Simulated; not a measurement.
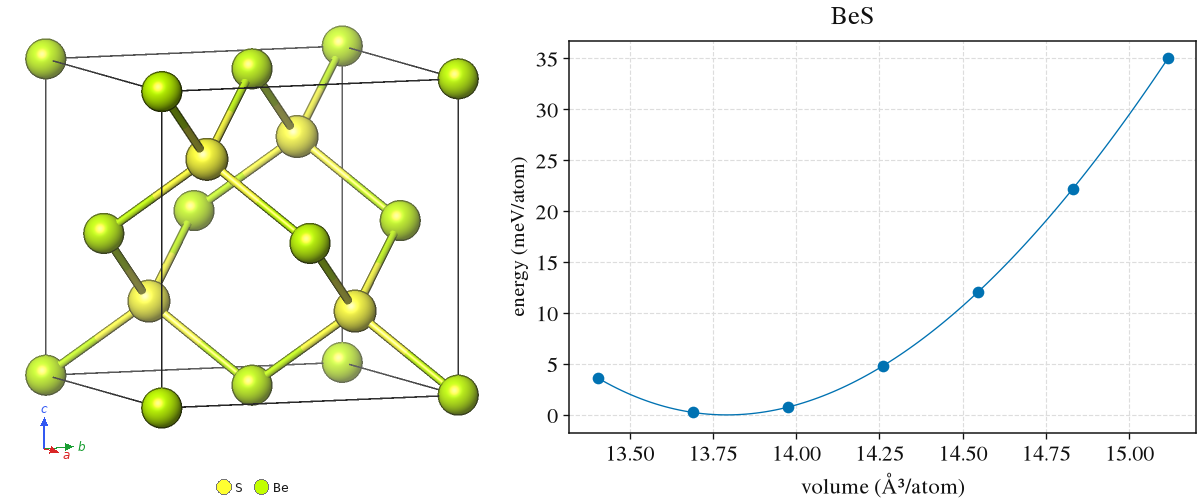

Plotted: energy against volume for BeS, space group F-43m (No. 216). The conventional cell is drawn beside the plot.

Structure:
```
S Be
1.0
     0.00000    2.42500    2.42500
     2.42500    0.00000    2.42500
     2.42500    2.42500    0.00000
S Be
1 1
Direct
  0.75000 0.75000 0.75000
  0.00000 0.00000 0.00000
```

How it was computed, with an electronic-structure code: plane-wave DFT, no spin polarisation; energies at scaled volumes of the given cell, shape and fractions fixed, counted from the fit's minimum, third-order Birch-Murnaghan fit. Level: LDA.

- k mesh: 9×9×9
- occupations: Fermi–Dirac
- smearing width: 0.05 eV
- potentials: built-in PAW
- wave cutoff: 420 eV
- density cutoff: 1680 eV

From this curve and the settings, what does the calculation give for the pressure at the same points?

The pressure falls from 3.07 GPa at volume 13.40 Å³/atom to −7.87 GPa at 15.12 Å³/atom, and changes sign near 13.80 Å³/atom.

```
volume (Å³/atom)  pressure (GPa)
           13.40            3.07
           13.69            0.77
           13.98           -1.32
           14.26           -3.20
           14.55           -4.91
           14.83           -6.47
           15.12           -7.87
```

Cost: a run of the LDA equation of state behind this (2 atoms in its input) needed 9.8 s of wall time on one thread of Intel Xeon at 2.3 GHz. The host was shared, so the time is rough. The program was a development build.
